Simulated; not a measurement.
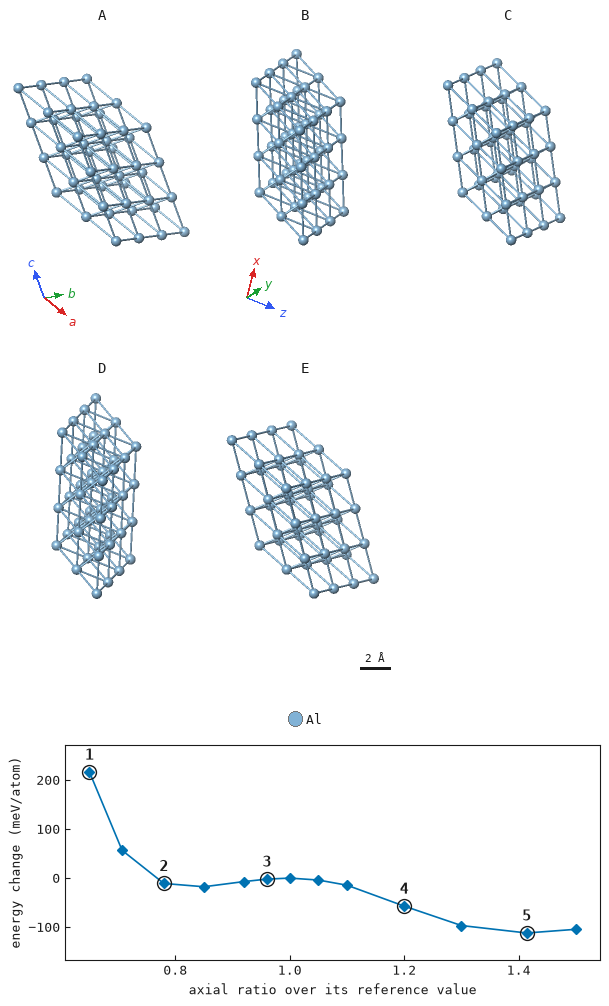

A scan of crystalline Al (Im-3m): the ratio of the cell's length along z to its lengths across, counted as 1 for the reference, is changed at fixed volume (a tetragonal or Bain path), with the atoms kept at their fractional coordinates. x, y and z are the Cartesian axes of the input. The frames are shuffled; the numbered points of the plot belong to them. Style: ball-and-stick. Shown: the cell of the calculation, repeated 2 × 3 × 3 with one cell outlined, slightly off an axis.

The calculation used DFT r2SCAN, scalar-relativistic, plane waves, PAW. Set-up: plane-wave cutoff 500 eV; k-point mesh 24 × 24 × 24; occupations gaussian; smearing width 0.15 eV; no spin polarisation. Energies (free energies at the smearing named) are counted from the cell as listed in its source, which wasn't relaxed.

Q: Match the frames to the points.

A: Point 1 is frame D (the relative ratio 0.65, 216 meV/atom); 2 is frame B (the relative ratio 0.78, −11 meV/atom); 3 is frame C (the relative ratio 0.96, −2 meV/atom); 4 is frame E (the relative ratio 1.20, −57 meV/atom); 5 is frame A (the relative ratio 1.414, −112 meV/atom). Of the computed points the lowest is at the relative ratio 1.414, −112 meV/atom. Further local minima among the points: 0.85 (−18 meV/atom). A local maximum lies at 1.00 (0 meV/atom). At the ends of the scan the energy is 216 meV/atom (0.65) and −104 meV/atom (1.50). The distortion takes the space group from Im-3m to I4/mmm, except for Fm-3m at 1.414. At the relative ratio 1.50 the cell of the drawing goes a 2.756 → 2.866 Å, b 2.756 → 2.866 Å, c 2.756 → 2.866 Å, α 109.5° → 122.0°, β 109.5° → 122.0°, γ 109.5° → 86.6°.

Cost: 13 of the runs behind this (r2SCAN single point) took 3.7 to 68 s of wall time each (median 46 s), on one thread of AMD EPYC (Zen 3) or Intel Xeon Platinum 8488C (Sapphire Rapids). Launch command: `dft run input.yaml --threads 1 --pin off --max-ram 2560MiB --backend cpu --events-out ev --progress --plain --runs-dir out`. The hosts were shared, so the times are rough. The program was a development build.
